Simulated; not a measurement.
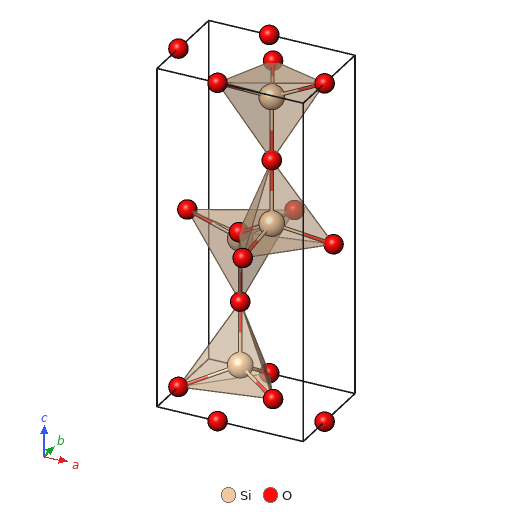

System: SiO₂, space group P6_322 (No. 182). The picture shows the cell.

Input file:
```
crystal:
  lattice:
    - [5.0616819161, 0.0, 0.0]
    - [-2.5308409581, 4.3835451253, 0.0]
    - [0.0, 0.0, 8.5952852402]
  atoms:
    - { symbol: Si, position: [0.6666666667, 0.3333333333, 0.9371566148] }
    - { symbol: Si, position: [0.6666666667, 0.3333333333, 0.5628433852] }
    - { symbol: Si, position: [0.3333333333, 0.6666666667, 0.0628433852] }
    - { symbol: Si, position: [0.3333333333, 0.6666666667, 0.4371566148] }
    - { symbol: O, position: [0.0, 0.4138655705, 0.0] }
    - { symbol: O, position: [0.4138655705, 0.4138655705, 0.5] }
    - { symbol: O, position: [0.5861344295, 0.0, 0.5] }
    - { symbol: O, position: [0.5861344295, 0.5861344295, 0.0] }
    - { symbol: O, position: [0.0, 0.5861344295, 0.5] }
    - { symbol: O, position: [0.6666666667, 0.3333333333, 0.75] }
    - { symbol: O, position: [0.3333333333, 0.6666666667, 0.25] }
    - { symbol: O, position: [0.4138655705, 0.0, 0.0] }
basis:
  ecutwfc: 420
kpoints:
  mp_grid: { grid: [6, 6, 4] }
hamiltonian:
  xc: pbesol
scf:
  occupations: { method: fixed }
output:
  forces: true
  stress: true
  eigenvalues: true
  polarization: {}
elastic:
  mode: clamped_ion
  stencil: two_point
```

Command:
```bash
dft run input.yaml --threads 4 --pin off --max-ram 12288MiB --backend cpu --events-out ev --progress --plain --runs-dir out
```

Computed with an electronic-structure code: proper piezoelectric stress tensor of an insulator from Berry phases at small strains, Voigt columns xx yy zz yz xz xy, Cartesian axes of the cell vectors; plane waves with PAW datasets, Γ-centred k mesh. Level: PBEsol, no spin polarisation.

- wave cutoff: 420 eV
- k mesh: 6×6×4
- occupations: fixed
- pressure: 0 GPa
- ions: clamped
- strain amplitude: 0.002

What does the calculation give for the piezoelectric tensor e in Voigt notation?

The largest components, equal in size at 0.037 C/m², are e14 and e25. Two components exceed 1 % of the largest: e14 = 0.037, e25 = −0.037 C/m².

```
      xx     yy     zz     yz      xz     xy
x  0.000  0.000  0.000  0.037   0.000  0.000
y  0.000  0.000  0.000  0.000  -0.037  0.000
z  0.000  0.000  0.000  0.000   0.000  0.000
```

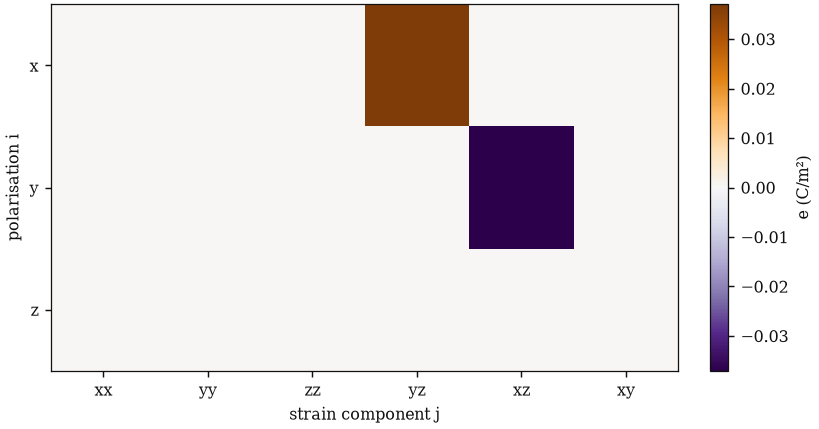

The PBEsol elastic-constant run behind this (12 atoms in its input) took 80 s of wall time on 4 threads of AMD EPYC 9B14 (Zen 4), with a peak memory of 0.86 GiB. The host was shared with other jobs. The program was a development build.
